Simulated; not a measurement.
## What a change does: single-point calculation on Ba8Ti8CO23

System: Ba8Ti8CO23 (defect cell, 40 atoms in the cell, total charge −1).
Method of run 1: DFT PBE, scalar-relativistic, plane waves, PAW, spin-polarised.

The structure derives from an entry of the Crystallography Open Database. Text and figures count atoms from 1; the logs count them from 0 in places.

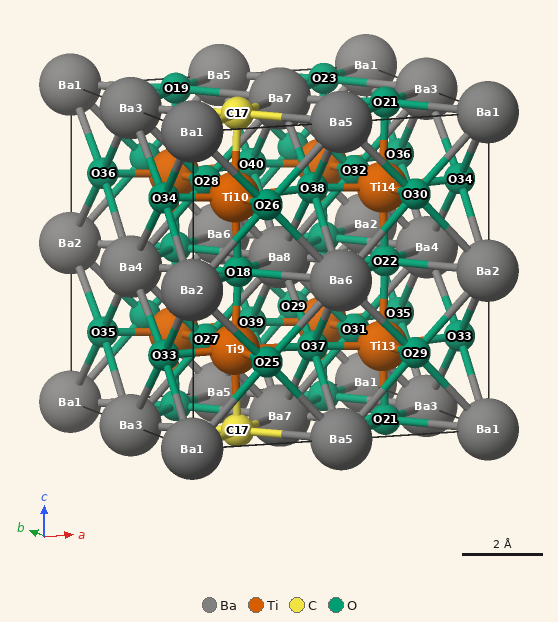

Figure 1. The input geometry (ball-and-stick view of the cell of the calculation, seen slightly off an axis; atoms are numbered from 1 in the order of the input). An atom can appear more than once, as a periodic image.

### Input file, run 1
```yaml
crystal:
  lattice:
    - [7.9996, 0.0, 0.0]
    - [0.0, 7.9996, 0.0]
    - [0.0, 0.0, 8.036]
  atoms:
    - { symbol: Ba, position: [-0.0050608035, -0.0049533865, 0.0023605617], spin: 0.2 }
    - { symbol: Ba, position: [-0.0056613567, -0.0054966882, 0.5026601343] }
    - { symbol: Ba, position: [-0.0050854627, 0.4992189826, 0.0016449269], spin: 0.2 }
    - { symbol: Ba, position: [-0.004126603, 0.4983734374, 0.5018375305] }
    - { symbol: Ba, position: [0.4990297327, -0.0049672242, 0.0016804137], spin: 0.2 }
    - { symbol: Ba, position: [0.498255155, -0.0039462999, 0.5018508333] }
    - { symbol: Ba, position: [0.4997350538, 0.4998874758, 0.0010756283], spin: 0.2 }
    - { symbol: Ba, position: [0.4979373904, 0.4980705663, 0.5012570742] }
    - { symbol: Ti, position: [0.2387815016, 0.238945066, 0.2642579295], spin: 0.2 }
    - { symbol: Ti, position: [0.2391075428, 0.2392483913, 0.7449443377], spin: 0.2 }
    - { symbol: Ti, position: [0.2407414763, 0.7403657999, 0.2448936985] }
    - { symbol: Ti, position: [0.2409119977, 0.7403015196, 0.7449160972] }
    - { symbol: Ti, position: [0.7402387553, 0.2408776457, 0.244835503] }
    - { symbol: Ti, position: [0.7401491474, 0.2410237209, 0.7449797319] }
    - { symbol: Ti, position: [0.7411725157, 0.7413423193, 0.245553518] }
    - { symbol: Ti, position: [0.7413565895, 0.7414875852, 0.7446637677] }
    - { symbol: C, position: [0.256073384, 0.2562713618, 0.0054189308], spin: 0.91 }
    - { symbol: O, position: [0.2600905911, 0.2603373071, 0.505527495] }
    - { symbol: O, position: [0.2527129079, 0.7544915711, 0.0106440155] }
    - { symbol: O, position: [0.2521976347, 0.7534958552, 0.5106891298] }
    - { symbol: O, position: [0.7543554261, 0.2528476879, 0.0106176782] }
    - { symbol: O, position: [0.7533495809, 0.2523147524, 0.5107233784] }
    - { symbol: O, position: [0.7524346455, 0.7526054119, 0.011462324] }
    - { symbol: O, position: [0.7530435405, 0.7531820643, 0.511281421] }
    - { symbol: O, position: [0.2525985124, 0.0055240866, 0.2584668938], spin: 0.2 }
    - { symbol: O, position: [0.2527475376, 0.0058160121, 0.7544103516], spin: 0.2 }
    - { symbol: O, position: [0.2524082245, 0.5082633778, 0.2564206557], spin: 0.2 }
    - { symbol: O, position: [0.2526416494, 0.508192028, 0.7555666735], spin: 0.2 }
    - { symbol: O, position: [0.7531404991, 0.0051482109, 0.2575469546] }
    - { symbol: O, position: [0.7531578025, 0.0051494364, 0.7579497744] }
    - { symbol: O, position: [0.7531423581, 0.506435729, 0.2578408433] }
    - { symbol: O, position: [0.7531886634, 0.5064569411, 0.7575966787] }
    - { symbol: O, position: [0.0053603236, 0.2527686511, 0.2584545761], spin: 0.2 }
    - { symbol: O, position: [0.0056525226, 0.2528484884, 0.7544268576], spin: 0.2 }
    - { symbol: O, position: [0.0050080416, 0.7532787654, 0.2575569848] }
    - { symbol: O, position: [0.0050304279, 0.7533291805, 0.7579234852] }
    - { symbol: O, position: [0.5081521258, 0.2525994636, 0.2564537821], spin: 0.2 }
    - { symbol: O, position: [0.5080011427, 0.252744279, 0.7555761563], spin: 0.2 }
    - { symbol: O, position: [0.5062631221, 0.7532648824, 0.2578532278] }
    - { symbol: O, position: [0.5063334751, 0.7532929936, 0.7575737556] }
magnetization:
  spin_polarized: true
total_charge: -1
basis:
  ecutwfc: 420
  fft_grid_basis: typed
kpoints:
  mp_grid: { grid: [2, 2, 2] }
hamiltonian:
  xc: pbe
  pseudopotentials: { kind: paw }
scf:
  occupations: { method: gaussian, width: 0.05 }
output:
  forces: true
  stress: false
  eigenvalues: true
  bader: true
  write_density: true
  volumetric_format: npy
  populations: true
```

Command:
```bash
dft run input.yaml --threads 4 --pin off --max-ram 10240MiB --backend cpu --events-out ev --progress --plain --runs-dir out
```

Hardware: 4 threads of Arm Neoverse N1, 98 GiB of memory available, shared host.

### Output, shortened to warnings, some set-up lines, iterations and results (run 1)
```
Basis set: ecut = 420 eV, 10011 PW (Γ), exchange–correlation on 108×108×108 points (8 copies of the dense FFT grid, shifted against one another)
Symmetry: 1 space group operations
k-points: 8
Initial density: superposition of atomic densities (chi_scale 0.1, normalization cell, long waves kept (reshape's long-wave potential 0.14 eV rms))
[...]
SCF iter   1: F=—  HF=-80931.163651 eV  |F-HF|=—  |Δ(HF+E_count)|=         —  Δρ=3.51e-2 (↑3.51e-2 ↓3.39e-2)  dr2=3.35e1  dr2_m=2.51e-1  M=0.930 μB ∫|m|=1.159 μB  β_m=0.30  …
SCF iter   2: F=—  HF=-80931.986533 eV  |F-HF|=—  |Δ(HF+E_count)|=   8.23e-1  Δρ=2.03e-2 (↑1.99e-2 ↓2.03e-2)  dr2=1.41e1  dr2_m=1.30e-1  M=1.000 μB ∫|m|=1.211 μB  β_m=0.52  …
SCF iter   3: F=—  HF=-80940.717413 eV  |F-HF|=—  |Δ(HF+E_count)|=    8.73e0  Δρ=8.80e-3 (↑7.59e-3 ↓8.80e-3)  dr2=2.35e0  dr2_m=1.65e-2  M=1.000 μB ∫|m|=1.204 μB  β_m=0.71  …
SCF iter   4: F=—  HF=-80942.115568 eV  |F-HF|=—  |Δ(HF+E_count)|=    1.40e0  Δρ=4.25e-3 (↑4.12e-3 ↓4.25e-3)  dr2=5.25e-1  dr2_m=1.88e-3  M=1.000 μB ∫|m|=1.193 μB  β_m=0.80  …
SCF iter   5: F=—  HF=-80942.105409 eV  |F-HF|=—  |Δ(HF+E_count)|=   1.02e-2  Δρ=3.47e-3 (↑3.41e-3 ↓3.47e-3)  dr2=3.40e-1  dr2_m=5.34e-4  M=1.000 μB ∫|m|=1.212 μB  β_m=0.71  …
[... 36 lines ...]
SCF iter  42: F=—  HF=-80942.064116 eV  |F-HF|=—  |Δ(HF+E_count)|=   2.40e-7  Δρ=1.38e-6 (↑1.38e-6 ↓9.11e-7)  dr2=6.65e-9  dr2_m=5.28e-9  M=1.010 μB ∫|m|=1.273 μB  …
SCF iter  43: F=—  HF=-80942.064117 eV  |F-HF|=—  |Δ(HF+E_count)|=   4.97e-7  Δρ=1.35e-6 (↑1.35e-6 ↓1.27e-6)  dr2=4.38e-8  dr2_m=2.54e-9  M=1.010 μB ∫|m|=1.274 μB  …
SCF iter  44: F=-80942.064117 eV  HF=-80942.064117 eV  |F-HF|=1.96e-9  |Δ(HF+E_count)|=   3.05e-7  Δρ=6.02e-7 (↑6.02e-7 ↓5.46e-7)  dr2=3.59e-9  dr2_m=6.49e-10  M=1.009 μB …
SCF iter  45: F=-80942.064117 eV  HF=-80942.064117 eV  |F-HF|=1.98e-9  |Δ(HF+E_count)|=    0.00e0  Δρ=6.02e-7 (↑6.02e-7 ↓5.46e-7)  dr2=3.59e-9  dr2_m=6.49e-10  M=1.009 μB …
SCF 1 converged in 45 iterations: F = -80942.064117 eV  dr2 = 3.59e-9
at 6 of the mixer's solves, the last at iteration 31, it left a direction of its history that read negative out of its fit and stepped the other way along it
SCF converged after 45 iterations
Stability not told: the SCF's own minimisation came to no verdict on its close, and a probe of this close did not settle it; the lowest value that the minimisation read is 1.5e-2 (residual 3.3e-3): no lower mode is shown, and none is ruled out
Magnetization: 1.0094 μB (160.0047 up, 158.9953 down)
Absolute magnetization: 1.2773 μB (∫|ρ↑−ρ↓|, with the PAW one-centre terms)
Spin contamination: 0.0569 ħ² per cell (⟨S²⟩ above its minimum at these occupations)
Per-site moments (μB) at R_I (Å): [(0.008463641422229667, 1.1319434114698705), (0.000368229110572295, 1.1264685345252048), (0.014026642406437388, 1.136344481738848), (0.0004577504688117123, 1.1386140977089043), (0.013876303843480544, 1.1364716455830473), (0.00015813663188837715, 1.138746216432396), …
Free energy (F): -80942.064117 eV
Harris-Foulkes:  -80942.064117 eV  (|F-HF|=1.98e-9)
Internal energy: -80942.055304 eV  (E = F + TS)
E sigma→0 (E₀):  -80942.059711 eV
Entropy (-TS):   -0.008813 eV (-0.220 meV/atom)
Fermi energy:    12.519487 eV
[...]
```

Run 2 used a changed input.

### The two runs side by side

```tsv
quantity	run 1	run 2
outcome	converged	converged
free energy per atom (eV)	−2023.5516	−2023.8591
gap on the mesh (eV)	0.00	0.93
net moment of the cell (μB)	1.01	2.00
absolute moment of the cell (μB)	1.28	2.12
largest force (eV/Å)	2.052	0.023
SCF iterations	45	14
irreducible k-points	8	8
plane waves at Γ	10011	10011
wall time (shared host)	29 min	4.5 min
```

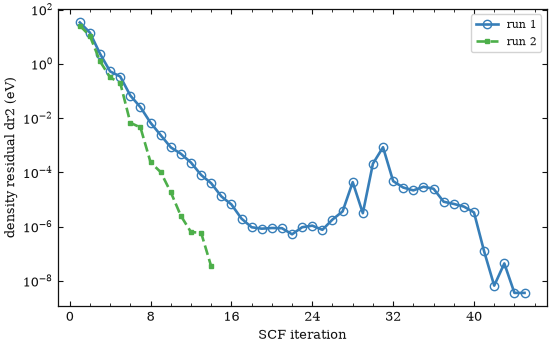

Figure 2. Convergence of the two runs: density residual dr2 against the SCF iteration. Run 1 takes 45 iterations in all, and run 2 takes 14.

What was changed in the input?

The change (lines with − go, lines with + come):
```diff
-total_charge: -1
```

The total energies belong to different systems, so their difference says nothing on which is more stable or more accurate. A gap of 0.93 eV opens on the mesh, where run 1 has none. The net moment of the cell goes from 1.01 to 2.00 μB. The largest force goes from 2.052 to 0.023 eV/Å. A charged cell is computed with a uniform neutralising background, so its energy and pressure depend on the cell and aren't those of a real crystal. The SCF takes 14 iterations against 45. On the same kind of shared host run 2 took about 0.15 times as long.

### Output, shortened to warnings, some set-up lines, iterations and results (run 2)
```
Basis set: ecut = 420 eV, 10011 PW (Γ), exchange–correlation on 108×108×108 points (8 copies of the dense FFT grid, shifted against one another)
Symmetry: 1 space group operations
k-points: 8
Initial density: superposition of atomic densities (chi_scale 0.1, normalization cell, long waves kept (reshape's long-wave potential 0.14 eV rms))
[...]
SCF iter   1: F=—  HF=-80943.780899 eV  |F-HF|=—  |Δ(HF+E_count)|=         —  Δρ=3.32e-2 (↑3.32e-2 ↓3.15e-2)  dr2=2.57e1  dr2_m=2.71e-1  M=1.999 μB ∫|m|=2.188 μB  β_m=0.30  …
SCF iter   2: F=—  HF=-80944.228869 eV  |F-HF|=—  |Δ(HF+E_count)|=   4.48e-1  Δρ=1.96e-2 (↑1.96e-2 ↓1.93e-2)  dr2=1.06e1  dr2_m=1.64e-1  M=2.000 μB ∫|m|=2.187 μB  β_m=0.51  …
SCF iter   3: F=—  HF=-80952.815643 eV  |F-HF|=—  |Δ(HF+E_count)|=    8.59e0  Δρ=8.27e-3 (↑6.72e-3 ↓8.27e-3)  dr2=1.24e0  dr2_m=3.27e-2  M=2.000 μB ∫|m|=2.152 μB  β_m=0.66  …
SCF iter   4: F=—  HF=-80954.359777 eV  |F-HF|=—  |Δ(HF+E_count)|=    1.54e0  Δρ=4.16e-3 (↑3.60e-3 ↓4.16e-3)  dr2=3.15e-1  dr2_m=5.87e-3  M=2.000 μB ∫|m|=2.113 μB  β_m=0.72  …
SCF iter   5: F=—  HF=-80954.381594 eV  |F-HF|=—  |Δ(HF+E_count)|=   2.18e-2  Δρ=3.07e-3 (↑3.07e-3 ↓3.02e-3)  dr2=1.98e-1  dr2_m=9.11e-4  M=2.000 μB ∫|m|=2.100 μB  β_m=0.63  …
[... 5 lines ...]
SCF iter  11: F=—  HF=-80954.365902 eV  |F-HF|=—  |Δ(HF+E_count)|=   2.88e-3  Δρ=1.58e-5 (↑1.58e-5 ↓1.58e-5)  dr2=2.48e-6  dr2_m=1.02e-8  M=2.000 μB ∫|m|=2.098 μB  β_m=0.65  …
SCF iter  12: F=—  HF=-80954.365903 eV  |F-HF|=—  |Δ(HF+E_count)|=   1.37e-6  Δρ=7.44e-6 (↑7.39e-6 ↓7.44e-6)  dr2=6.26e-7  dr2_m=2.22e-9  M=2.000 μB ∫|m|=2.098 μB  β_m=0.80  …
SCF iter  13: F=—  HF=-80954.365904 eV  |F-HF|=—  |Δ(HF+E_count)|=   4.62e-7  Δρ=5.53e-6 (↑5.52e-6 ↓5.53e-6)  dr2=5.93e-7  dr2_m=2.58e-10  M=2.000 μB ∫|m|=2.098 μB  β_m=0.65  …
SCF iter  14: F=-80954.365904 eV  HF=-80954.365904 eV  |F-HF|=1.52e-8  |Δ(HF+E_count)|=   8.07e-8  Δρ=1.38e-6 (↑1.27e-6 ↓1.38e-6)  dr2=3.39e-8  dr2_m=1.73e-10  M=2.000 μB …
SCF 1 converged in 14 iterations: F = -80954.365904 eV  dr2 = 3.39e-8
SCF converged after 14 iterations
Magnetization: 2.0000 μB (160.0000 up, 158.0000 down)
Absolute magnetization: 2.1161 μB (∫|ρ↑−ρ↓|, with the PAW one-centre terms)
Spin contamination: 0.0109 ħ² per cell (⟨S²⟩ above its minimum at these occupations)
Per-site moments (μB) at R_I (Å): [(0.01602881876332444, 1.1319434114698705), (0.0009637558351514713, 1.1264685345252048), (0.020976520377343526, 1.136344481738848), (0.0010216193361798768, 1.1386140977089043), (0.02095541140764619, 1.1364716455830473), (0.0010208896086838343, 1.138746216432396), …
Free energy (F): -80954.365904 eV
Harris-Foulkes:  -80954.365904 eV  (|F-HF|=1.52e-8)
Internal energy: -80954.365904 eV  (E = F + TS)
E sigma→0 (E₀):  -80954.365904 eV
Fermi energy:    11.620633 eV
--- Per-component energies (eV) ---
  E_band       = -1102.729763
  E_kinetic    = 7689.301747
  E_local      = -16782.484636  (includes V_loc(G=0)·N_el)
  E_nonlocal   = 1613.303177
  E_hartree    = 6581.856339
  E_xc         = -3908.727690
  E_vxc        = -4338.070534  (∫ρ·V_xc dr)
  E_paw        = -53901.525502  (= ΣΔE_a)
  E_vpaw       = -2448.542973  (= ΣTr[D̂ρ^β])
  E_aug_tail   = 0.056238  (compensation charges beyond the density's cutoff)
[...]
```

For run 1: Warnings: no lower state was ruled out. The cell is charged and computed with a neutralising background, so its energy and pressure depend on the cell and aren't those of a real crystal.
